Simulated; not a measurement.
Zr15O32 (charge −2): field-gradient calculation (part 3 of 3)

Continued. System: Zr15O32 (defect cell, 47 atoms in the cell, total charge −2). Method: DFT, PBE, plane waves, PAW, spin-polarised; cutoff 420 eV, 3×3×3 k-mesh, Methfessel–Paxton smearing of 1 eV, collinear spins. The structure derives from an entry of the Crystallography Open Database. Some settings of this run were made unusual or wrong on purpose.

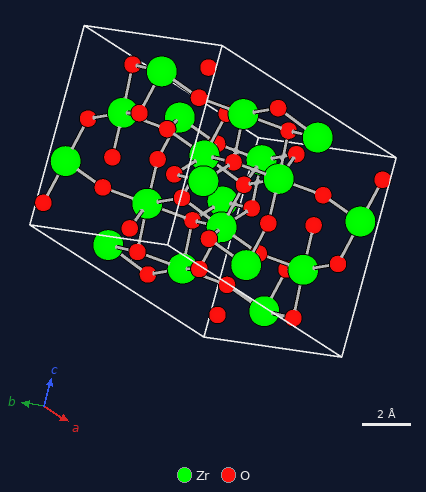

**Figure 1.** The input geometry (ball-and-stick view of the cell of the calculation, seen at an oblique angle). An atom can appear more than once, as a periodic image.

### Output, continued
```
  k-point 0 ↑: bands = ["-37.9940", "-37.9753", "-37.9592", "-37.9505", "-37.8331", "-37.7858", "-37.7712", "-37.7708", "-37.7363", "-37.7296", "-37.7234", "-37.7145", "-37.7108", "-37.6804", "-37.6691", "-16.5408", "-16.4830", "-16.4801", "-16.4147", "-16.4013", "-16.3653", "-16.3417", "-16.3297", "-16.3244", "-16.2899", "-16.2461", "-16.2260", "-16.2186", "-16.1743", "-16.1566", "-16.1519", "-16.1229", "-16.0790", "-16.0661", "-16.0507", "-16.0226", "-16.0195", "-15.9838", "-15.9706", "-15.9497",
      "-15.9344", "-15.9001", "-15.8991", "-15.8794", "-15.8688", "-15.8575", "-15.8462", "-15.8228", "-15.8091", "-15.7971", "-15.7852", "-15.7745", "-15.7510", "-15.7472", "-15.7417", "-15.7211", "-15.7063", "-15.6906", "-15.6824", "-15.6308", "-7.9236", "-7.1485", "-7.1400", "-7.0665", "-7.0521", "-7.0346", "-6.9708", "-6.9352", "-6.8828", "-6.8638", "-6.7958", "-6.7554", "-6.5203", "-6.4858", "-6.4361", "-6.3941", "-6.3574", "-6.3196", "-6.3005", "-6.2578",
      "-6.2348", "-6.2197", "-6.1716", "-6.0913", "-6.0274", "-5.8468", "-5.7686", "-5.6436", "-5.6169", "-5.5395", "-5.4323", "-5.3666", "4.6728", "4.7073", "5.0626", "5.1987", "5.2087", "5.2751", "5.3051", "5.3856", "5.4186", "5.4476", "5.4946", "5.5114", "5.5534", "5.5945", "5.6352", "5.6762", "5.7077", "5.7772", "5.8282", "5.9229", "5.9578", "5.9794", "6.0104", "6.0362", "6.1018", "6.2030", "6.2796", "6.3660",
      "6.4070", "6.4438", "6.5497", "6.5806", "6.7691", "6.7867", "6.8278", "6.8865", "6.9012", "6.9859", "7.0146", "7.0795", "7.1210", "7.1958", "7.2214", "7.3152", "7.3400", "7.4194", "7.4234", "7.4342", "7.5394", "7.5768", "7.6557", "7.6854", "7.7446", "7.7754", "7.8061", "7.8748", "7.9137", "7.9521", "7.9920", "8.0241", "8.0605", "8.1081", "8.1452", "8.1920", "8.2204", "8.2869", "8.3192", "8.3287",
      "8.3868", "8.4529", "8.4929", "8.5456", "8.5607", "8.5925", "8.6419", "8.7125", "8.7810", "8.8213", "8.8533", "8.9218", "8.9616", "8.9861", "9.0223", "9.0912", "9.1549", "9.2045", "9.2495", "9.3585", "9.3749", "9.5878", "9.6145", "9.6906", "9.7908", "9.8478", "9.8793", "9.9070", "13.5672", "13.5942", "13.7406", "13.9528", "13.9805", "14.0506", "14.1436", "14.1690", "14.2188", "14.2763", "14.3214", "14.4238",
      "14.4999", "14.6357", "14.6687", "14.6946", "14.7398", "14.8354", "14.8662", "14.9662", "15.0402", "15.0675", "15.1242", "15.1535", "15.2475", "15.2628", "15.2919", "15.3870", "15.4487", "15.4713", "15.4917", "15.5263", "15.6307", "15.7158", "15.7602", "15.8231", "15.9637", "16.1156", "16.1837", "16.2425", "16.3135", "16.4278", "16.5250", "16.6004", "16.6825", "16.7096", "16.8204", "16.8465", "16.8839", "16.9300", "16.9745", "17.0042",
      "17.1035", "17.4069", "17.4246", "17.5270", "17.6705", "17.7322", "17.8480", "17.8576", "17.9180", "17.9724", "18.0418", "18.0877", "18.1436", "18.2543", "18.5448", "18.6137", "18.6542"]
  k-point 1 ↑: bands = ["-37.9935", "-37.9755", "-37.9595", "-37.9505", "-37.8332", "-37.7857", "-37.7728", "-37.7695", "-37.7361", "-37.7306", "-37.7226", "-37.7148", "-37.7104", "-37.6803", "-37.6690", "-16.5072", "-16.4804", "-16.4397", "-16.4316", "-16.4119", "-16.3989", "-16.3781", "-16.3625", "-16.3275", "-16.3036", "-16.2737", "-16.2348", "-16.1991", "-16.1661", "-16.1581", "-16.1309", "-16.0981", "-16.0763", "-16.0598", "-16.0479", "-16.0213", "-15.9819", "-15.9682", "-15.9579", "-15.9451",
      "-15.9167", "-15.9104", "-15.8985", "-15.8790", "-15.8638", "-15.8527", "-15.8428", "-15.8249", "-15.8137", "-15.8007", "-15.7889", "-15.7765", "-15.7588", "-15.7454", "-15.7389", "-15.7255", "-15.7124", "-15.7046", "-15.6954", "-15.6462", "-7.7329", "-7.3509", "-7.2202", "-7.1355", "-7.0499", "-6.9956", "-6.9708", "-6.9420", "-6.8687", "-6.8572", "-6.8229", "-6.7873", "-6.5861", "-6.4497", "-6.4173", "-6.3626", "-6.3374", "-6.3209", "-6.2797", "-6.2600",
      "-6.1974", "-6.1700", "-6.1099", "-6.0787", "-6.0329", "-5.8556", "-5.7935", "-5.6989", "-5.5948", "-5.5386", "-5.4325", "-5.3414", "4.7963", "4.9102", "4.9765", "5.0670", "5.1582", "5.2426", "5.3042", "5.3547", "5.3679", "5.4147", "5.4469", "5.5102", "5.5453", "5.5862", "5.6528", "5.6761", "5.7479", "5.8139", "5.8381", "5.8857", "5.9044", "5.9870", "6.0590", "6.1042", "6.1663", "6.2350", "6.3139", "6.3444",
      "6.4529", "6.4941", "6.5534", "6.5647", "6.6312", "6.7120", "6.7342", "6.8017", "6.8511", "6.9465", "7.0084", "7.0451", "7.0786", "7.1396", "7.2195", "7.3053", "7.3210", "7.4150", "7.4747", "7.5036", "7.5700", "7.6168", "7.6527", "7.6961", "7.7294", "7.8058", "7.8369", "7.8811", "7.8967", "7.9366", "7.9984", "8.0159", "8.0605", "8.0958", "8.1314", "8.1770", "8.2871", "8.3054", "8.3652", "8.3938",
      "8.4548", "8.5195", "8.5305", "8.5736", "8.6314", "8.6482", "8.7107", "8.7481", "8.7571", "8.8136", "8.8464", "8.8831", "8.9267", "8.9977", "9.0777", "9.1158", "9.1768", "9.2168", "9.2733", "9.3288", "9.3885", "9.4635", "9.5903", "9.6574", "9.7183", "9.7601", "9.8412", "9.8904", "13.6163", "13.7177", "13.8095", "13.8536", "13.9113", "13.9581", "14.0949", "14.2023", "14.2855", "14.3061", "14.4165", "14.4783",
      "14.5162", "14.5404", "14.6019", "14.6827", "14.7776", "14.8499", "14.8812", "14.9149", "14.9710", "15.0380", "15.1208", "15.1385", "15.1941", "15.2595", "15.3461", "15.3856", "15.4587", "15.4682", "15.5393", "15.6078", "15.6284", "15.6703", "15.7875", "15.8703", "15.9488", "16.0647", "16.1727", "16.3347", "16.4099", "16.4721", "16.5361", "16.5776", "16.6449", "16.7370", "16.8080", "16.8876", "16.9269", "16.9842", "17.0521", "17.0999",
      "17.1397", "17.2282", "17.4317", "17.5840", "17.6356", "17.7180", "17.7723", "17.8218", "17.9632", "18.0442", "18.1305", "18.2061", "18.2589", "18.3028", "18.3714", "18.4598", "18.6029"]
  k-point 2 ↑: bands = ["-37.9934", "-37.9753", "-37.9597", "-37.9504", "-37.8332", "-37.7858", "-37.7727", "-37.7698", "-37.7363", "-37.7297", "-37.7243", "-37.7129", "-37.7108", "-37.6818", "-37.6678", "-16.5052", "-16.4739", "-16.4563", "-16.4388", "-16.4140", "-16.3895", "-16.3721", "-16.3580", "-16.3366", "-16.3130", "-16.2645", "-16.2378", "-16.2095", "-16.1648", "-16.1372", "-16.1277", "-16.1010", "-16.0811", "-16.0586", "-16.0416", "-16.0221", "-15.9855", "-15.9674", "-15.9573", "-15.9349",
      "-15.9258", "-15.9092", "-15.8917", "-15.8814", "-15.8704", "-15.8485", "-15.8295", "-15.8195", "-15.8077", "-15.7990", "-15.7939", "-15.7778", "-15.7597", "-15.7496", "-15.7410", "-15.7283", "-15.7164", "-15.7103", "-15.6945", "-15.6543", "-7.6876", "-7.2697", "-7.2564", "-7.2386", "-7.1606", "-6.9865", "-6.9224", "-6.8933", "-6.8568", "-6.8455", "-6.8111", "-6.7841", "-6.5439", "-6.4649", "-6.4322", "-6.4007", "-6.3666", "-6.3282", "-6.2824", "-6.2607",
      "-6.2091", "-6.1640", "-6.1290", "-6.0646", "-5.9931", "-5.8617", "-5.8026", "-5.6279", "-5.6056", "-5.5797", "-5.4314", "-5.3305", "4.8220", "5.0202", "5.0436", "5.0746", "5.1690", "5.2128", "5.2544", "5.3024", "5.3524", "5.4279", "5.4636", "5.4879", "5.5478", "5.5819", "5.6238", "5.6535", "5.7215", "5.7653", "5.8241", "5.8895", "5.9375", "5.9805", "6.0748", "6.1435", "6.2220", "6.2694", "6.3604", "6.3724",
      "6.4594", "6.4730", "6.5448", "6.5812", "6.6023", "6.6969", "6.7446", "6.7668", "6.7918", "6.9558", "6.9948", "7.0200", "7.0965", "7.1366", "7.1651", "7.2577", "7.2777", "7.3381", "7.3942", "7.4332", "7.4908", "7.5489", "7.6347", "7.6948", "7.7313", "7.8262", "7.8774", "7.9415", "7.9775", "7.9926", "8.0388", "8.0610", "8.1213", "8.1522", "8.2142", "8.2653", "8.2743", "8.3264", "8.3605", "8.3966",
      "8.4565", "8.4877", "8.5183", "8.5705", "8.6187", "8.6460", "8.6756", "8.7363", "8.7578", "8.7867", "8.8205", "8.8633", "8.9416", "9.0054", "9.0274", "9.1047", "9.1665", "9.2301", "9.2518", "9.2757", "9.4332", "9.5600", "9.5937", "9.6705", "9.7017", "9.7724", "9.8437", "9.8901", "13.4881", "13.7272", "13.8144", "13.8641", "13.9124", "13.9441", "14.0611", "14.1600", "14.2678", "14.3804", "14.4206", "14.4616",
      "14.5120", "14.5807", "14.6199", "14.7359", "14.7710", "14.8576", "14.9089", "15.0041", "15.0240", "15.0942", "15.1312", "15.1446", "15.1923", "15.2476", "15.2998", "15.3312", "15.4334", "15.4898", "15.5880", "15.6369", "15.6953", "15.8013", "15.8561", "15.8649", "15.9604", "16.0432", "16.1626", "16.2179", "16.2913", "16.3710", "16.4217", "16.4509", "16.5604", "16.7157", "16.7596", "16.7788", "16.8439", "16.9323", "16.9532", "17.1485",
      "17.3298", "17.4529", "17.5697", "17.6231", "17.7334", "17.7699", "17.8505", "17.8967", "17.9255", "17.9805", "18.1148", "18.2389", "18.3023", "18.3309", "18.3718", "18.4842", "18.6568"]
  k-point 13 ↓: bands = ["-37.9934", "-37.9753", "-37.9595", "-37.9506", "-37.8332", "-37.7858", "-37.7730", "-37.7695", "-37.7364", "-37.7300", "-37.7243", "-37.7129", "-37.7105", "-37.6820", "-37.6676", "-16.5062", "-16.4820", "-16.4605", "-16.4177", "-16.4112", "-16.3915", "-16.3782", "-16.3620", "-16.3475", "-16.3125", "-16.2552", "-16.2209", "-16.2153", "-16.1901", "-16.1553", "-16.1290", "-16.0996", "-16.0816", "-16.0686", "-16.0062", "-15.9844", "-15.9784", "-15.9563", "-15.9532", "-15.9359",
      "-15.9244", "-15.9152", "-15.8968", "-15.8839", "-15.8703", "-15.8567", "-15.8433", "-15.8282", "-15.8097", "-15.8016", "-15.7881", "-15.7846", "-15.7624", "-15.7544", "-15.7377", "-15.7318", "-15.7182", "-15.7007", "-15.6959", "-15.6542", "-7.5713", "-7.2704", "-7.2523", "-7.2127", "-7.1322", "-7.1068", "-7.0141", "-6.9703", "-6.8992", "-6.8343", "-6.8076", "-6.7888", "-6.5594", "-6.5053", "-6.4079", "-6.3787", "-6.3348", "-6.3102", "-6.2337", "-6.2108",
      "-6.1879", "-6.1527", "-6.1195", "-6.0613", "-6.0369", "-5.9117", "-5.7588", "-5.6626", "-5.5901", "-5.5378", "-5.4278", "-5.3351", "4.6935", "4.9650", "5.0144", "5.0889", "5.1434", "5.2709", "5.3236", "5.3337", "5.4023", "5.4280", "5.4681", "5.5246", "5.5409", "5.6034", "5.6249", "5.6667", "5.7131", "5.7531", "5.8034", "5.8955", "5.9402", "6.0091", "6.0469", "6.1158", "6.1961", "6.2544", "6.2688", "6.2974",
      "6.4102", "6.4986", "6.5647", "6.5858", "6.6691", "6.7262", "6.7913", "6.8490", "6.9020", "6.9392", "7.0210", "7.0830", "7.1081", "7.1570", "7.1950", "7.2571", "7.3086", "7.3443", "7.4013", "7.4736", "7.4961", "7.5627", "7.5854", "7.6469", "7.6990", "7.7464", "7.8009", "7.8439", "7.8967", "7.9610", "7.9963", "8.0271", "8.0595", "8.1124", "8.2015", "8.2396", "8.2852", "8.3132", "8.3500", "8.4175",
      "8.4551", "8.4946", "8.5310", "8.5668", "8.5989", "8.6337", "8.7173", "8.7392", "8.7744", "8.8176", "8.8750", "8.9422", "8.9874", "9.0461", "9.0789", "9.0989", "9.1519", "9.2178", "9.2493", "9.2787", "9.3850", "9.5578", "9.6241", "9.6857", "9.7375", "9.7937", "9.8202", "9.9097", "13.5179", "13.7193", "13.8083", "13.8515", "13.9522", "14.0875", "14.1532", "14.2109", "14.2845", "14.3215", "14.3568", "14.4201",
      "14.4666", "14.5303", "14.5617", "14.7121", "14.7973", "14.8334", "14.9537", "15.0063", "15.0346", "15.0718", "15.1054", "15.1477", "15.1812", "15.1959", "15.2456", "15.3320", "15.3963", "15.5406", "15.5925", "15.6169", "15.6527", "15.7772", "15.8703", "15.9225", "15.9992", "16.0292", "16.0640", "16.2037", "16.2628", "16.3481", "16.4708", "16.5219", "16.6185", "16.7407", "16.8606", "16.8966", "16.9521", "16.9728", "17.1332", "17.2717",
      "17.4024", "17.4740", "17.5137", "17.6035", "17.6590", "17.7049", "17.7308", "17.7969", "17.9320", "18.0013", "18.0906", "18.1723", "18.2723", "18.3618", "18.4699", "18.5113", "18.5707"]
--- Löwdin populations: 47 sites ---
  site symbol       q [e]    m [muB]
     0     Zr     10.6094     0.0000
     1     Zr     10.6090     0.0000
     2     Zr     10.6113     0.0000
     3     Zr     10.6003    -0.0000
     4     Zr     10.6304     0.0000
     5     Zr     10.5985     0.0000
     6     Zr     10.6318     0.0000
     7     Zr     10.6173    -0.0000
     8     Zr     10.5992     0.0000
     9     Zr     10.6071    -0.0000
    10     Zr     10.6074     0.0000
    11     Zr     10.6091    -0.0000
    12     Zr     10.6166    -0.0000
    13     Zr     10.6080     0.0000
    14     Zr     10.6147     0.0000
    15      O      6.7208    -0.0000
    16      O      6.7245    -0.0000
    17      O      6.6008    -0.0000
    18      O      6.7134    -0.0000
    19      O      6.6082    -0.0000
    20      O      6.7169     0.0000
    21      O      6.7130    -0.0000
    22      O      6.7124    -0.0000
    23      O      6.6039     0.0000
    24      O      6.7141     0.0000
    25      O      6.7151    -0.0000
    26      O      6.7183    -0.0000
    27      O      6.7114    -0.0000
    28      O      6.7133    -0.0000
    29      O      6.7139    -0.0000
    30      O      6.6196    -0.0000
    31      O      6.5251     0.0000
    32      O      6.6704     0.0000
    33      O      6.6568    -0.0000
    34      O      6.6684    -0.0000
    35      O      6.6815    -0.0000
    36      O      6.5190    -0.0000
    37      O      6.6552    -0.0000
    38      O      6.6671    -0.0000
    39      O      6.6512     0.0000
    40      O      6.6526    -0.0000
    41      O      6.6569    -0.0000
    42      O      6.6690     0.0000
    43      O      6.6579     0.0000
    44      O      6.5190     0.0000
    45      O      6.6717    -0.0000
    46      O      6.6761     0.0000
  spilling = 0.004311 (of n_electrons = 374.000000)
```

### Outcome

```tsv
quantity	value
outcome	converged
electrons treated	374
free energy	−80962.7825 eV
Fermi energy	10.070 eV
net moment of the cell	0.00 μB
integrated absolute moment	0.00 μB
pressure	0.91 GPa
field gradient V_zz (10²¹ V/m²)	Zr 5.30, Zr 5.23, Zr 5.26, Zr 5.00, Zr 4.76, Zr 5.50, Zr 4.96, Zr 5.14 (the first 8 of 47 sites)
largest force (length of the vector)	2.367 eV/Å
wall time	5.8 min (CPU time 22 min)
peak memory	4.8 GiB
```

### What went wrong

The input was spoiled on purpose: a smearing of electronvolts (`scf.occupations`). So wide a smearing fills empty bands and washes out gaps and moments. The run converged all the same; its numbers are those of the faulty input and shouldn't be used. The program warns: the field gradients leave out spin–orbit coupling; starting moments were lost or changed; no lower state was ruled out. The cell is charged and computed with a neutralising background, so its energy and pressure depend on the cell and aren't those of a real crystal.

Hardware: 4 threads of Intel Xeon at 2.6 GHz (Ice Lake). The host was shared with other jobs. The program was a development build.
